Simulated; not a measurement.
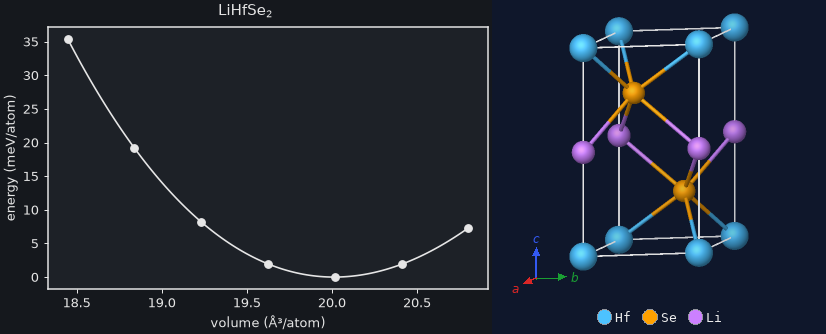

The plot gives the computed energy against volume for LiHfSe₂, space group P-3m1 (No. 164). The conventional cell is drawn beside the plot.

Starting cell:
```
CELL_PARAMETERS angstrom
3.70598 0.00000 0.00000
-1.85299 3.20947 0.00000
0.00000 0.00000 6.59956
ATOMIC_POSITIONS crystal
Hf 0.00000 0.00000 0.00000
Se 0.66667 0.33333 0.75170
Se 0.33333 0.66667 0.24830
Li 0.00000 0.00000 0.50000
```

Method: plane-wave DFT, no spin polarisation; energies at scaled volumes of the given cell, shape and fractions fixed, counted from the fit's minimum, third-order Birch-Murnaghan fit. Level: PBE.

k mesh 8×8×4; occupations Fermi–Dirac; smearing width 0.05 eV; potentials built-in PAW; wave cutoff 420 eV; density cutoff 1680 eV.

From this curve and the settings, what does the calculation give for the pressure at the same points?

The pressure falls from 7.78 GPa at volume 18.45 Å³/atom to −2.87 GPa at 20.80 Å³/atom, and changes sign near 20.01 Å³/atom.

```csv
volume (Å³/atom),pressure (GPa)
18.45,7.78
18.84,5.52
19.23,3.48
19.62,1.65
20.02,-0.02
20.41,-1.51
20.80,-2.87
```

Caveats: the atomic fractions, and in a volume scan the shape, are frozen while scaling, which makes layered, chain and framework solids too stiff.

The PBE equation of state behind this (4 atoms in its input) took 18 s of wall time on 2 threads of Intel Xeon at 2.6 GHz (Ice Lake). The host was shared, and the program was a development build.
